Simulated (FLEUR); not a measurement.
# A series of single points on AgAu

System: AgAu (R-3m, 2 atoms in the cell).
Method: Kohn-Sham DFT of a periodic cell, LDA, all-electron, no spin polarisation (FLEUR MaX-R8.1 (later development tree)).

The 5 runs differ only in the geometry, by an even scaling of the cell at fixed fractional positions. The structure derives from a Materials Project entry.

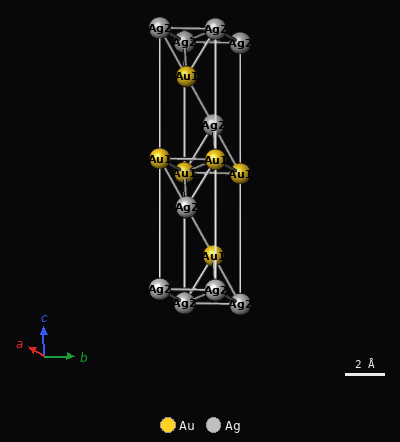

Figure 1. The structure of run 3 (ball-and-stick view of the cell 3 times as large as that of the calculation, set on its symmetry axes, seen at an oblique angle; atoms are numbered from 1 in the order of the input).

**Input of run 3**
```
<?xml version="1.0" encoding="UTF-8" standalone="no"?>
<fleurInput fleurInputVersion="0.39">
   <comment>
      AgAu                                                                                                
   </comment>
   <calculationSetup>
      <cutoffs Kmax="4.34" Gmax="13.4" GmaxXC="13.4" numbands="0"/>
      <scfLoop itmax="60" minDistance="0.00001" maxIterBroyd="15" imix="Anderson" alpha="0.05" precondParam="0.0" spinf="2.0" sdNocoIR="T"/>
      <coreElectrons ctail="T" frcor="F" kcrel="0" coretail_lmax="0"/>
      <xcFunctional name="vwn" relativisticCorrections="F"/>
      <magnetism jspins="1"/>
      <soc l_soc="F" theta="0.0" phi="0.0" spav="F"/>
      <expertModes spex="0" secvar="F"/>
      <geometryOptimization l_f="F" forcealpha="1.0" forcemix="BFGS" epsdisp="0.00001" epsforce="0.00001"/>
      <ldaU l_linMix="F" mixParam="0.05" spinf="1.0"/>
   </calculationSetup>
   <cell>
      <bzIntegration valenceElectrons="38.0" mode="hist" fermiSmearingEnergy="0.00183747">
         <kPointListSelection listName="default-1"/>
         <!-- k-points included here -->
         <xi:include xmlns:xi="http://www.w3.org/2001/XInclude" href="kpts.xml"> </xi:include>
      </bzIntegration>
      <!-- symmetry operations included here -->
      <xi:include xmlns:xi="http://www.w3.org/2001/XInclude" href="sym.xml"> </xi:include>
      <bulkLattice scale="1.0000000000">
         <bravaisMatrix>
            <row-1>    2.7544418713588628     1.5902777558249404     8.9396160317694235</row-1>
            <row-2>   -2.7544418713588628     1.5902777558249404     8.9396160317694235</row-2>
            <row-3>    0.0000000000000000    -3.1805555118388531     8.9396160317694235</row-3>
         </bravaisMatrix>
      </bulkLattice>
   </cell>
   <atomSpecies>
      <species name="Gold (Au)" element="Au" atomicNumber="79">
         <mtSphere radius="2.26" gridPoints="771" logIncrement="0.017"/>
         <atomicCutoffs lmax="9" lnonsphr="9"/>
         <electronConfig flipSpins="F">
            <coreConfig>(1s1/2) (2s1/2) (2p1/2) (2p3/2) (3s1/2) (3p1/2) (3p3/2) (4s1/2) (3d3/2) (3d5/2) (4p1/2) (4p3/2) (4d3/2) (4d5/2) (4f5/2) (4f7/2)</coreConfig>
            <valenceConfig>(5s1/2) (5p1/2) (5p3/2) (6s1/2) (5d3/2) (5d5/2)</valenceConfig>
            <stateOccupation state="(6s1/2)" spinUp="0.500000" spinDown="0.500000"/>
         </electronConfig>
         <energyParameters s="6" p="6" d="5" f="5"/>
         <lo type="SCLO" l="0" n="5" eDeriv="0"/>
         <lo type="SCLO" l="1" n="5" eDeriv="0"/>
         <lo type="SCLO" l="1" n="5" eDeriv="1"/>
         <lo type="SCLO" l="2" n="5" eDeriv="2"/>
         <lo type="SCLO" l="3" n="5" eDeriv="2"/>
      </species>
      <species name="Silver (Ag)" element="Ag" atomicNumber="47">
         <mtSphere radius="2.47" gridPoints="843" logIncrement="0.015"/>
         <atomicCutoffs lmax="10" lnonsphr="10"/>
         <electronConfig flipSpins="F">
            <coreConfig>(1s1/2) (2s1/2) (2p1/2) (2p3/2) (3s1/2) (3p1/2) (3p3/2) (3d3/2) (3d5/2)</coreConfig>
            <valenceConfig>(4s1/2) (4p1/2) (4p3/2) (5s1/2) (4d3/2) (4d5/2)</valenceConfig>
            <stateOccupation state="(5s1/2)" spinUp="0.500000" spinDown="0.500000"/>
         </electronConfig>
         <energyParameters s="5" p="5" d="4" f="4"/>
         <lo type="SCLO" l="0" n="4" eDeriv="0"/>
         <lo type="SCLO" l="1" n="4" eDeriv="0"/>
         <lo type="SCLO" l="1" n="4" eDeriv="1"/>
         <lo type="SCLO" l="2" n="4" eDeriv="2"/>
         <lo type="SCLO" l="3" n="4" eDeriv="2"/>
      </species>
   </atomSpecies>
   <atomGroups>
      <atomGroup species="Gold (Au)">
         <relPos label="                   1">1.000/2.000 1.000/2.000 1.000/2.000</relPos>
         <force calculate="T" relaxXYZ="TTT"/>
      </atomGroup>
      <atomGroup species="Silver (Ag)">
         <relPos label="                   2">.0000000000 .0000000000 .0000000000</relPos>
         <force calculate="T" relaxXYZ="TTT"/>
      </atomGroup>
   </atomGroups>
   <output dos="F" band="F" slice="F">
      <checks vchk="F" cdinf="F"/>
      <bandDOS minEnergy="-.5*Htr" maxEnergy="0.5*Htr" sigma="0.015" storeEVData="T"/>
      <vacuumDOS vacdos="F" integ="F" star="F" nstars="0" locx1="0.0" locy1="0.0" locx2="0.0" locy2="0.0" nstm="0" tworkf="0.0"/>
      <unfoldingBand unfoldBand="F" supercellX="1" supercellY="1" supercellZ="1"/>
      <plotting iplot="0" polar="F">
         <plot TwoD="T" vec1="  1.0  0.0  0.0" vec2="  0.0  1.0  0.0" vec3="  0.0  0.0  1.0" zero="  0.0  0.0  0.0" file="plot"/>
      </plotting>
      <chargeDensitySlicing numkpt="0" minEigenval="0.0" maxEigenval="0.0" nnne="0" pallst="F"/>
      <specialOutput eonly="F"/>
      <moessbauerParams electricFieldGradient="T" isomerShift="T" coreHyperfine="T" valenceHyperfine="T"/>
      <magneticCircularDichroism mcd="F" energyLo="-10.0" energyUp="0.0"/>
   </output>
  <!-- We include the file relax.xml here to enable relaxations (see documentation) -->
  <xi:include xmlns:xi="http://www.w3.org/2001/XInclude" href="relax.xml"> <xi:fallback/> </xi:include>
</fleurInput>
```

Command:
```bash
inpgen -f crystal.txt -profile fastHighL; fleur_MPI
```

Lattice vectors (Å) and fractional positions of run 3:
```
   1.457588    0.841539    4.730641
  -1.457588    0.841539    4.730641
   0.000000   -1.683077    4.730641
Au  0.500000  0.500000  0.500000
Ag  0.000000  0.000000  0.000000
```

Run 2 has the same physical settings and fractional positions; its lattice vectors (Å) are:
```
   1.437888    0.830165    4.666706
  -1.437888    0.830165    4.666706
   0.000000   -1.660330    4.666706
```

**Results, with one run withheld**

| run | volume per atom (Å³) | free energy per atom, from the lowest run given (meV) |
| --- | --- | --- |
| 1 | 16.364 | 0.00 |
| 2 | 16.712 | ? |
| 3 | 17.408 | 35.73 |
| 4 | 18.104 | 85.01 |
| 5 | 18.453 | 115.29 |

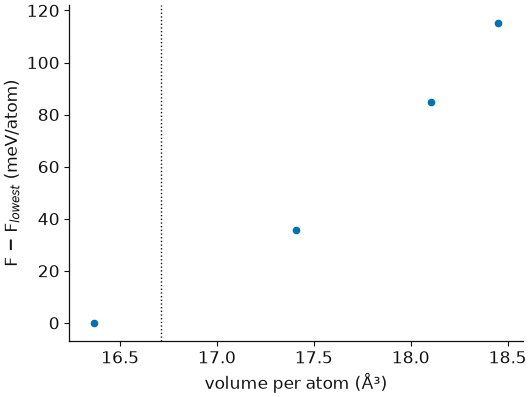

Figure 2. Free energy per atom of the runs given; the dotted line marks run 2.

Estimate the energy of run 2 from the others.

A quadratic polynomial in V^(−2/3) (the Birch–Murnaghan form), fitted to the 4 runs given, misses them by at most 0.21 meV per atom. With x = V^(−2/3) − 0.14807 Å⁻², it reads F = 44.452 − 11202 x + 6.9489e+05 x² (meV per atom). At run 2 it gives 6.18 meV per atom, and the run itself gives 5.73. The fit has no minimum inside this range.

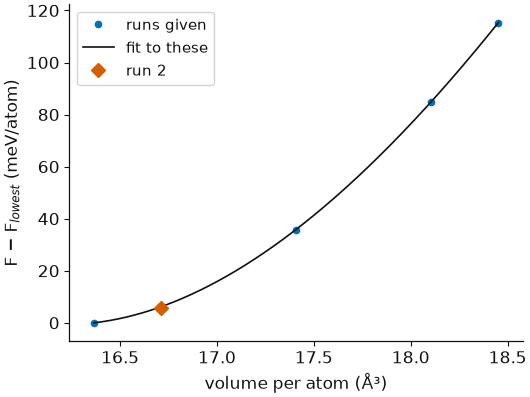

Figure 3. The fit and the withheld run.

**Output (run 2)**
```
Welcome to FLEUR        (www.flapw.de)
      MaX-Release 8.1          (www.max-centre.eu)

 ========== k-point set info ==========
 Selected k-point list: default-1
 k-point list type: mesh
 11 x 11 x 11
 Number of k points: 146

 ------------Calculation Setup---------------------------
 Number of MPI-tasks      :            1
 Number of PE/node        :            1
 Number of OMP-threads    :            1
 Most efficient MPI parallelization for:
           1           2          73         146
 Additional eigenvalue parallelization possible
 Number of basis functions:          395
 Approximate size of matrices (H+S) per k-point:         0.002 GB
 --------------------------------------------------------

 Iteration:     1   Distance:      14.98372626 me/bohr^3

 Iteration:     2   Distance:      13.20070324 me/bohr^3

 Iteration:     3   Distance:       5.72906271 me/bohr^3

 Iteration:     4   Distance:       2.07948129 me/bohr^3

 Iteration:     5   Distance:       1.68238876 me/bohr^3

 Iteration:     6   Distance:       0.77426434 me/bohr^3

 Iteration:     7   Distance:       0.51002320 me/bohr^3

 Iteration:     8   Distance:       0.19106404 me/bohr^3

 Iteration:     9   Distance:       0.03033840 me/bohr^3

 Iteration:    10   Distance:       0.02565868 me/bohr^3

 Iteration:    11   Distance:       0.00407784 me/bohr^3

 Iteration:    12   Distance:       0.00065443 me/bohr^3

 Iteration:    13   Distance:       0.00068068 me/bohr^3

 Iteration:    14   Distance:       0.00012896 me/bohr^3

 Iteration:    15   Distance:       0.00002564 me/bohr^3

 Iteration:    16   Distance:       0.00002253 me/bohr^3

 Iteration:    17   Distance:       0.00000851 me/bohr^3

 ********************************************************************
 Run finished successfully
 Stop message:
   all done
 ********************************************************************
```

Notes: Spin–orbit coupling is left out, which matters for Au.

Timing: 5 timed runs behind this (LDA equation of state; inputs of 2 atoms) needed 3.2 to 4 min of wall time each (median 3.4 min), on one thread of Intel Xeon Platinum 8259CL (Skylake/Cascade Lake). The hosts were shared with other jobs.
